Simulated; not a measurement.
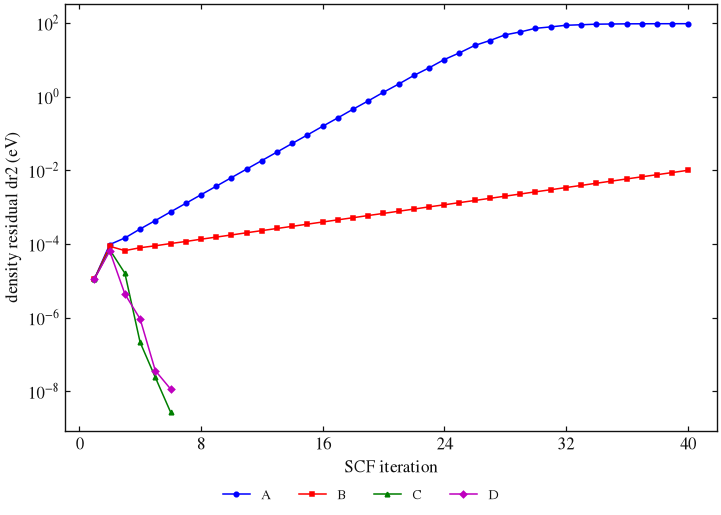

The same cell was run with different SCF settings; each curve is one run.
Li$_{2}$O (Fm-3m, 3 atoms in the cell); the program, DFT, PBE, PAW, plane waves, scalar-relativistic; cutoff 420 eV, 8×8×8 k-mesh, Fermi–Dirac smearing of 0.1 eV.
All start from atomic densities corrected by a trained network.

A: linear mixing, beta 0.7, no preconditioner
B: linear mixing, beta 1.0, Kerker
C: default SCF settings
D: MSR1 mixing, preconditioner kerker

> Which runs converged, and in how many iterations?

Run C converged in 6 iterations. Run D converged in 6 iterations. Run A stopped unconverged after 40 (the residual grew by about 7 orders of magnitude and ended in a two-step oscillation of the energy, not drawn). Run B stopped unconverged after 40 (divergence).

The converged runs agree in energy within 1 meV per atom.

Time and hardware: 4 timed runs behind this (inputs of 3 atoms; 2 unconverged or failed) lasted 1.1 to 3.8 s of wall time each, on 2 threads (processor not recorded). The program was a development build.
